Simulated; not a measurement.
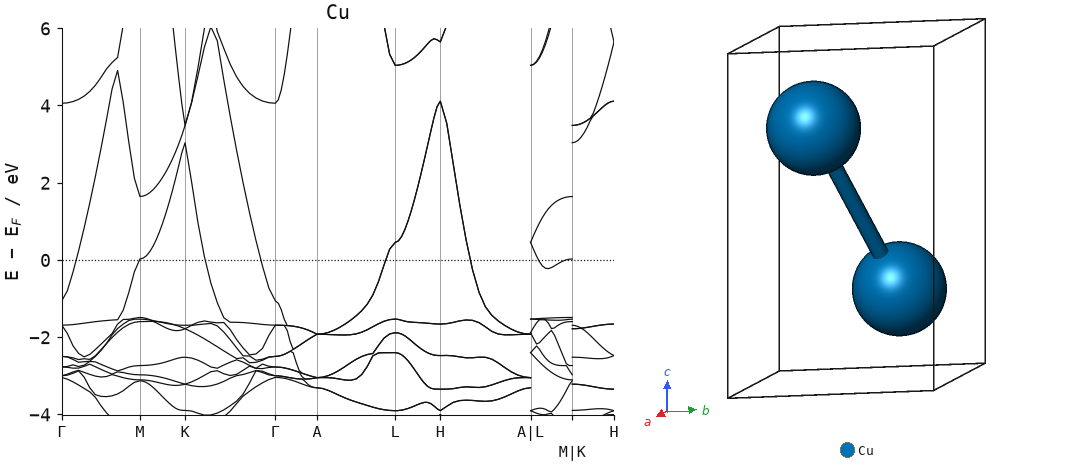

Band structure, beside the structure. Energies are counted from the Fermi level.

The input:

```yaml
crystal:
  lattice:
    - [2.5340966698, 0.0, 0.0]
    - [-1.2670483349, 2.1945920917, 0.0]
    - [0.0, 0.0, 4.112571]
  atoms:
    - { symbol: Cu, position: [0.6666666667, 0.3333333333, 0.75] }
    - { symbol: Cu, position: [0.3333333333, 0.6666666667, 0.25] }
hamiltonian:
  xc: revpbe
  pseudopotentials: { kind: paw }
kpoints:
  mp_grid: { grid: [12, 12, 7] }
  band_path:
    path:
      - [[0.0, 0.0, 0.0], [0.5, 0.0, 0.0], [0.3333333333, 0.3333333333, 0.0], [0.0, 0.0, 0.0], [0.0, 0.0, 0.5], [0.5, 0.0, 0.5], [0.3333333333, 0.3333333333, 0.5], [0.0, 0.0, 0.5]]
      - [[0.5, 0.0, 0.5], [0.5, 0.0, 0.0]]
      - [[0.3333333333, 0.3333333333, 0.0], [0.3333333333, 0.3333333333, 0.5]]
    npoints: 14
scf:
  occupations: { method: fermi_dirac, width: 0.05 }
  n_extra_bands: 6
output:
  forces: true
  stress: true
  eigenvalues: true
  fatbands: false
  write_density: true
  write_potential: true
  elf: true
  volumetric_format: npy
```

System: hcp Cu, space group P6_3/mmc, 2 atoms in the cell.

Method: revPBE, built-in PAW, no spin polarisation, no spin-orbit coupling, 12×12×7 k mesh, 420 eV cutoff, Fermi-Dirac smearing of 0.05 eV.

### Is there a gap at the Fermi level?

A metal: 2 bands cross the Fermi level along this path.

The PAW data sets were made with another functional. The cell is at 11 GPa in this functional. This isn't the form of Cu at room conditions, which is fcc.

The revPBE band structure behind this (2 atoms in its input) took 2.3 s on 2 threads of Arm Neoverse V1, with a peak memory of 0.33 GiB. Command: `dft run input.yaml --threads 2 --pin off --max-ram 5632MiB --backend cpu --events-out ev --progress --plain --runs-dir out`. The host was shared, so the time is rough. The program was a development build.
